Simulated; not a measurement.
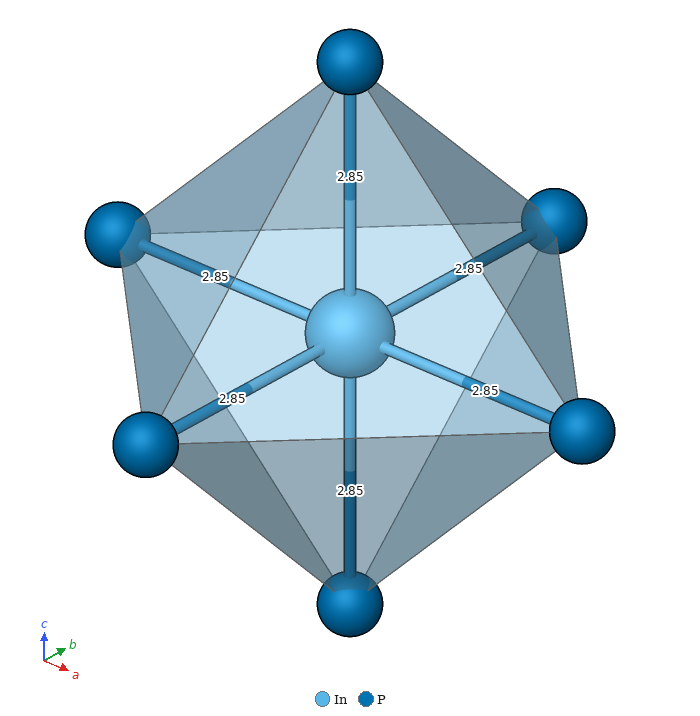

Coordination of In in InP (Fm-3m); bond lengths in Å. Continuous shape measures are computed against ideal polyhedra (0 is ideal; above about 3 the distortion is strong). Origin: a calculation's input that goes back to an entry of the Crystallography Open Database (an earlier step may have relaxed or displaced it).

Name the coordination polyhedron and say how regular it is.

InP6: an essentially ideal octahedron (coordination number 6, S = 0.00; next best trigonal prism, S = 16.7).

Does the central atom sit at the centroid of its ligands?

Yes, to within 0.01 Å; the site symmetry is m-3m.

Time and hardware: the PBEsol single point behind this (16 atoms in its input) needed 6.7 s on 4 threads of Arm Neoverse N1, with a peak memory of 0.93 GiB. The host was shared, and the program was a development build.
